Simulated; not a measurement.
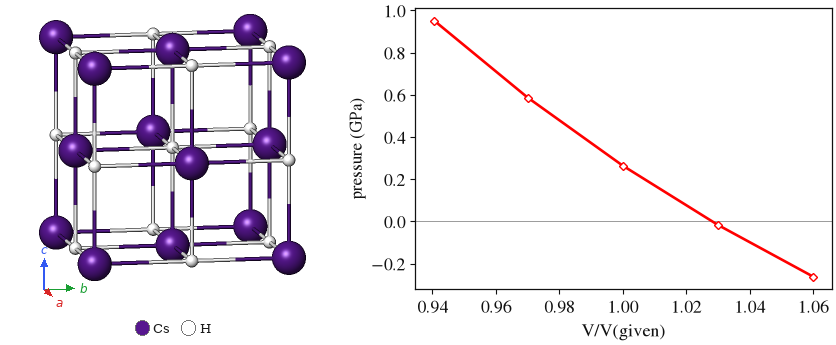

**Figure.** Pressure against V/V(given) for CsH, space group Fm-3m (No. 225). The conventional cell is drawn beside the plot.

V(given) is 32.40 Å³/atom.

The pressure falls from 0.952 GPa at V/V(given) 0.941 to −0.262 GPa at 1.060, and changes sign near 1.028. The volume at zero pressure from a fit of the pressures is 33.3 Å³/atom. The bulk modulus from that fit is 9.07 GPa.

Method: periodic Kohn-Sham DFT of a crystal at fixed atoms, scaled to the stated factor times the given cell; pressure positive in compression. Level: PBE.

- method: frozen-core PAW
- relativity: scalar
- k mesh: 8×8×8
- occupations: Fermi–Dirac
- smearing width: 0.02 eV
- wave cutoff: 420 eV
- PAW set: soft_2

Cell as given: a = 4.509 Å, b = 4.509 Å, c = 4.509 Å, α = 60.00°, β = 60.00°, γ = 60.00°; 2 atoms.

Limits of the calculation: no spin-orbit coupling on heavy atoms.

Timing: 5 timed runs behind this (inputs of 2 atoms) needed 4.3 to 16 s of wall time each (median 4.3 s), on one thread (processor not recorded). The program was a development build.
